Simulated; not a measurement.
## SrMoO4: single-point calculation (part 2 of 2)

Continued. System: SrMoO4 (I4₁/a, 12 atoms in the cell). Method: DFT, LC-wPBE, plane waves, PAW, no spin polarisation; cutoff 420 eV, 4×4×4 k-mesh, fixed occupations. The structure derives from a Materials Project entry. The geometry comes from this level: r2SCAN.

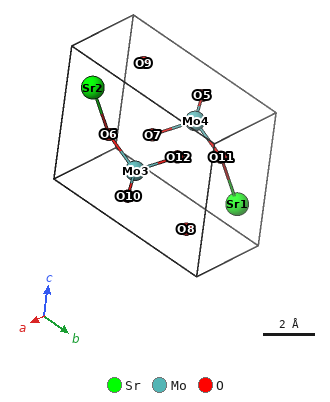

Figure 1. The input geometry (ball-and-stick view of the cell of the calculation, seen slightly off an axis; atoms are numbered from 1 in the order of the input).

Output, continued:
```
--- Per-component energies (eV) ---
  E_band       = -1213.779362
  E_kinetic    = 2765.883646
  E_local      = -7175.509068  (includes V_loc(G=0)·N_el)
  E_nonlocal   = 1061.691804
  E_hartree    = 2406.369539
  E_xc         = -826.864630
  E_vxc        = -1070.065895  (∫ρ·V_xc dr)
  E_exx        = -513.014139  (= α·E_x^exact, valence–valence)
  E_paw        = -13018.395700  (= ΣΔE_a)
  E_vpaw       = -582.510527  (= ΣTr[D̂ρ^β])
  E_aug_tail   = 0.020192  (compensation charges beyond the density's cutoff)
  E_ewald      = -6254.531936
  E_core_change = 0.127247  (= ΣΔE_core)
  E_smearing   = -0.000000  (= −TS)
  E_closure    = 0.000001  (closes the sum)
  Σ components = -21554.223044   (vs F -21554.223044, Δ=0.00e0)
--- Forces (eV/Å), atoms counted from 1 ---
  atom   1  Sr    -0.00000000     0.00033048    -0.00000000
  atom   2  Sr     0.00000000    -0.00033048     0.00000000
  atom   3  Mo    -0.00000000     0.00008386    -0.00000000
  atom   4  Mo     0.00000000    -0.00008386     0.00000000
  atom   5  O      0.92122581    -0.63326116    -0.24835678
  atom   6  O      0.92122581     0.63326116    -0.24835678
  atom   7  O      0.24836215     0.63342353     0.92140508
  atom   8  O     -0.24836215     0.63342353    -0.92140508
  atom   9  O      0.24836215    -0.63342353     0.92140508
  atom  10  O     -0.92122581     0.63326116     0.24835678
  atom  11  O     -0.92122581    -0.63326116     0.24835678
  atom  12  O     -0.24836215    -0.63342353    -0.92140508
  max |Σ_I F_I| component: 1.11e-16 eV/Å
--- Stress (GPa, compression-positive) ---
       -4.368380       0.000000      -0.000895
        0.000000      -3.858277       0.000000
       -0.000896       0.000000      -4.370892
  P = ⅓ Tr σ = -4.1992 GPa (-41.992 kbar)
--- Band table (eV; the first three rows and the last of 24) ---
  k-point 0: bands = ["-61.9001", "-61.8987", "-35.5620", "-35.5620", "-35.5553", "-35.5552", "-35.5245", "-35.4946", "-31.6821", "-31.6415", "-16.3037", "-15.8963", "-15.5308", "-15.5307", "-15.4382", "-15.3845", "-15.3237", "-15.3233", "-12.3915", "-12.3915", "-12.3693", "-12.2059", "-12.2058", "-12.1605", "-2.8704", "-2.5978", "-2.5464", "-2.5103", "-2.5102", "-2.1006", "-1.5632", "-1.4046", "-1.4046", "-1.3391", "-0.6354", "-0.3722", "0.3564", "0.3760", "0.3762", "0.8772", "1.0443", "1.0445", "1.2025", "1.2027", "1.3133", "1.8927", "2.1720", "2.1723", "13.0085", "13.3236", "13.7410", "13.7796", "15.1102", "15.1105", "15.1543"]
  k-point 1: bands = ["-61.8999", "-61.8989", "-35.5620", "-35.5612", "-35.5577", "-35.5565", "-35.5189", "-35.4980", "-31.6751", "-31.6469", "-16.2913", "-15.8300", "-15.6652", "-15.5100", "-15.4971", "-15.4012", "-15.3865", "-15.1698", "-12.4483", "-12.3612", "-12.3276", "-12.2475", "-12.2406", "-12.0804", "-2.8491", "-2.7029", "-2.4643", "-2.3420", "-2.2100", "-1.9167", "-1.8521", "-1.5570", "-1.5308", "-1.3483", "-0.5397", "-0.1398", "0.0684", "0.3305", "0.3661", "0.8790", "0.9778", "1.0814", "1.1633", "1.3418", "1.6702", "1.6994", "1.7783", "2.0226", "13.2564", "13.5278", "13.6070", "13.8974", "14.8764", "15.0097", "15.3799"]
  k-point 2: bands = ["-61.8994", "-61.8994", "-35.5608", "-35.5608", "-35.5589", "-35.5589", "-35.5075", "-35.5075", "-31.6608", "-31.6608", "-15.9254", "-15.9254", "-15.6832", "-15.6832", "-15.4390", "-15.4390", "-15.3585", "-15.3585", "-12.4289", "-12.4289", "-12.3070", "-12.3070", "-12.1090", "-12.1090", "-2.6788", "-2.6788", "-2.4202", "-2.4202", "-2.0296", "-2.0296", "-1.6663", "-1.6663", "-1.4300", "-1.4300", "-0.2249", "-0.2249", "0.1617", "0.1617", "0.4988", "0.4988", "1.0851", "1.0851", "1.2420", "1.2420", "1.6675", "1.6675", "1.7483", "1.7483", "13.3381", "13.3381", "13.8207", "13.8207", "15.0631", "15.0631", "15.3376"]
  k-point 23: bands = ["-61.8994", "-61.8994", "-35.5608", "-35.5608", "-35.5590", "-35.5590", "-35.5075", "-35.5075", "-31.6608", "-31.6608", "-15.9254", "-15.9254", "-15.6832", "-15.6832", "-15.4389", "-15.4389", "-15.3586", "-15.3586", "-12.4289", "-12.4289", "-12.3070", "-12.3070", "-12.1090", "-12.1090", "-2.6789", "-2.6789", "-2.4202", "-2.4202", "-2.0295", "-2.0295", "-1.6662", "-1.6662", "-1.4301", "-1.4301", "-0.2250", "-0.2250", "0.1615", "0.1615", "0.4987", "0.4987", "1.0852", "1.0852", "1.2420", "1.2420", "1.6675", "1.6675", "1.7483", "1.7483", "13.3382", "13.3382", "13.8206", "13.8206", "15.0632", "15.0632", "15.3377"]
```

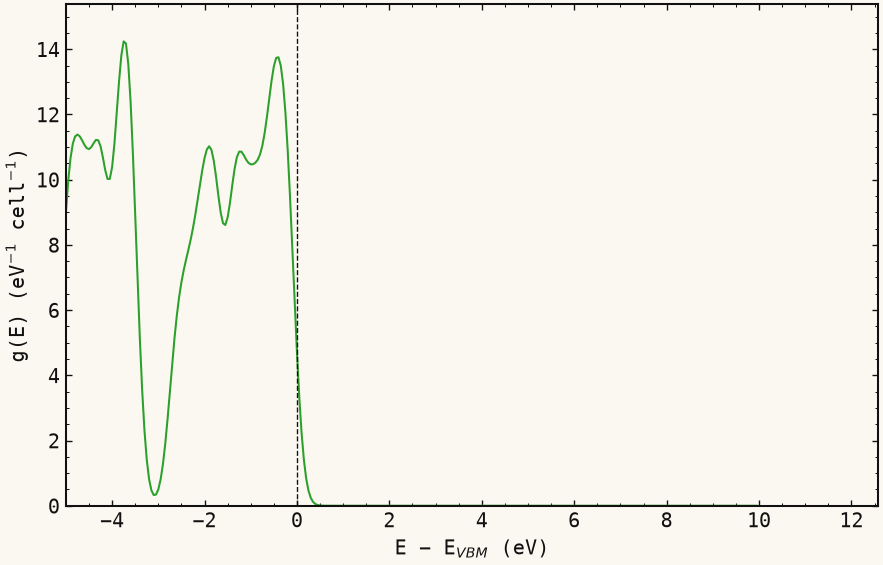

Figure 2. Density of states (the curve is built from the levels of the k mesh with Gaussians 0.4 eV wide, which also blur the band edges), with energies from the valence-band top. There is a gap of 10.84 eV on the k-point mesh. Small ripples come from the finite k-point mesh.

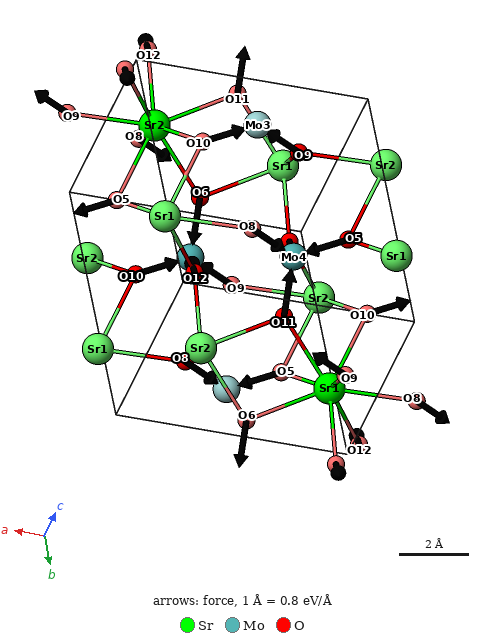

Figure 3. Forces on the atoms as black arrows (ball-and-stick view of the cell of the calculation, seen at an oblique angle; neighbours outside the cell are drawn fainter; atoms are numbered from 1 in the order of the input). The largest act on all 8 O atoms (1.15 eV/Å). The geometry is not a stationary point of this energy.

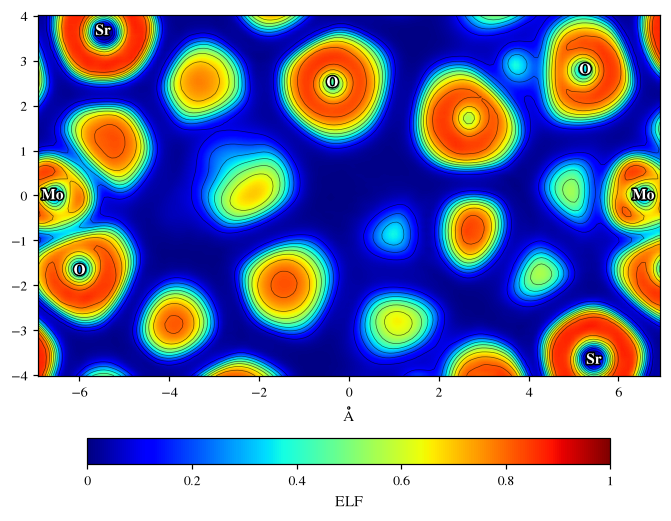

Figure 4. ELF on the (111) plane of the conventional cell. Mo–O (1.77 Å): the ELF peaks at about 0.75 in the valence shell of O, 0.6 Å from its nucleus, and drops to about 0.35 between the two atoms. The strong features right at Sr and Mo lie inside the PAW spheres (semicore, d or f shells) and say nothing about bonding. The plotted fields are those of the smooth pseudo-waves, so they aren't physical inside the PAW spheres.

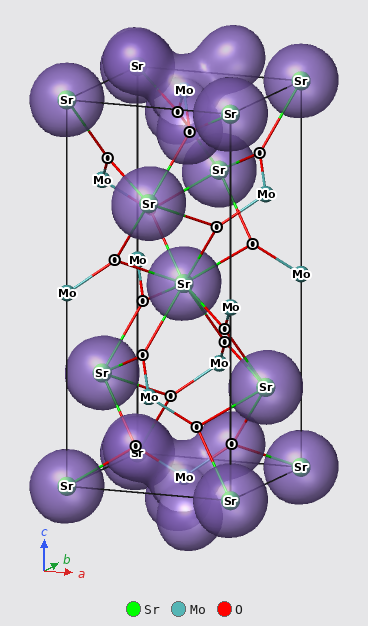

Figure 5. Isosurface of the valence pseudo-density at 0.3 e/Å³ (purple), seen slightly off an axis. Sticks mark near contacts. The outline is the cell set on symmetry axes. At this value the density breaks into separate islands; it holds about 85 % of the electrons treated as valence (semicore included). It is pinched off along the Sr–O (2.58 Å) contacts. On the grid the lowest density along these lines, outside the cores, is 1.5 e/Å³ (Mo–O, 1.77 Å) and 0.19 e/Å³ (Sr–O, 2.58 Å).

The run was set up as follows.

The input:
```yaml
crystal:
  lattice:
    - [3.8256722606, -5.9931494918, -0.0197223073]
    - [3.8256722606, 5.9931494918, -0.0197223073]
    - [-3.8058031156, 0.0, 3.8454958066]
  atoms:
    - { symbol: Sr, position: [0.125004779, 0.874995221, 0.25] }
    - { symbol: Sr, position: [0.874995221, 0.125004779, 0.75] }
    - { symbol: Mo, position: [0.6249929639, 0.3750070361, 0.25] }
    - { symbol: Mo, position: [0.3750070361, 0.6249929639, 0.75] }
    - { symbol: O, position: [0.1554996226, 0.56849206, 0.8483125049] }
    - { symbol: O, position: [0.56849206, 0.1554996226, 0.3483125049] }
    - { symbol: O, position: [0.2201908688, 0.3071828602, 0.375675468] }
    - { symbol: O, position: [0.6928171398, 0.7798091312, 0.124324532] }
    - { symbol: O, position: [0.3071828602, 0.2201908688, 0.875675468] }
    - { symbol: O, position: [0.8445003774, 0.43150794, 0.1516874951] }
    - { symbol: O, position: [0.43150794, 0.8445003774, 0.6516874951] }
    - { symbol: O, position: [0.7798091312, 0.6928171398, 0.624324532] }
kpoints:
  mp_grid: { grid: [4, 4, 4] }
hamiltonian:
  xc: lc_wpbe
scf:
  occupations: { method: fixed }
  n_extra_bands: 7
output:
  forces: true
  stress: true
  eigenvalues: true
  write_density: true
  write_potential: true
  elf: true
  volumetric_format: npy
```

Launch command:
```bash
dft run input.yaml --threads 4 --pin off --max-ram 7372MiB --backend cpu --events-out ev --progress --plain --runs-dir out
```

Key numbers:

```json
{"quantity": "outcome", "value": "converged"}
{"quantity": "space group (tolerance 0.01 Å)", "value": "I4₁/a (88)"}
{"quantity": "electrons treated", "value": "96"}
{"quantity": "free energy", "value": "−21554.2230 eV"}
{"quantity": "Fermi energy", "value": "2.172 eV"}
{"quantity": "gap on the k-point mesh", "value": "10.84 eV"}
{"quantity": "pressure", "value": "−4.20 GPa"}
{"quantity": "largest force (length of the vector)", "value": "1.145 eV/Å"}
{"quantity": "hardware", "value": "4 threads of Arm Neoverse V2, 128 GiB of memory available, shared host"}
{"quantity": "wall time", "value": "2.6 min (CPU time 8.7 min)"}
{"quantity": "peak memory", "value": "5.5 GiB"}
```

Notes:

The program warns: near-symmetries of the structure were not used; the exchange loop's threshold is looser than advised for the stress; the SCF threshold is looser than advised for the printed stress.
